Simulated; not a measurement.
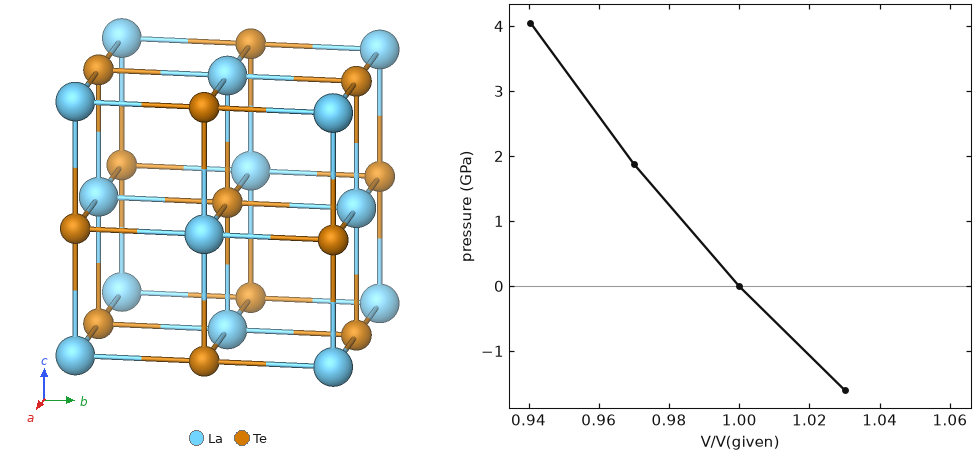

The plot gives the computed pressure against V/V(given) for LaTe, space group Fm-3m (No. 225). The conventional cell is drawn beside the plot.

Cell as given: a = 4.592 Å, b = 4.592 Å, c = 4.592 Å, α = 60.00°, β = 60.00°, γ = 60.00°; 2 atoms.

Calculation: periodic Kohn-Sham DFT of a crystal at fixed atoms, scaled to the stated factor times the given cell; pressure positive in compression. Level: r2SCAN.

method frozen-core PAW; relativity scalar; k mesh 9×9×9; occupations Fermi–Dirac; smearing width 0.05 eV; wave cutoff 500 eV; PAW set soft_2.

V(given) is 34.24 Å³/atom.

The point at V/V(given) 1.060 is left out of the plot. What does the calculation give there?

```tsv
V/V(given)	pressure (GPa)
1.060	-2.955
```

Limits of the calculation: PAW files made with PBE; no spin-orbit coupling on heavy atoms.

Timing: 5 timed runs behind this (inputs of 2 atoms) took 11 to 24 s of wall time each (median 11 s), on one thread of Arm Neoverse V1. The hosts were shared, and the program was a development build.
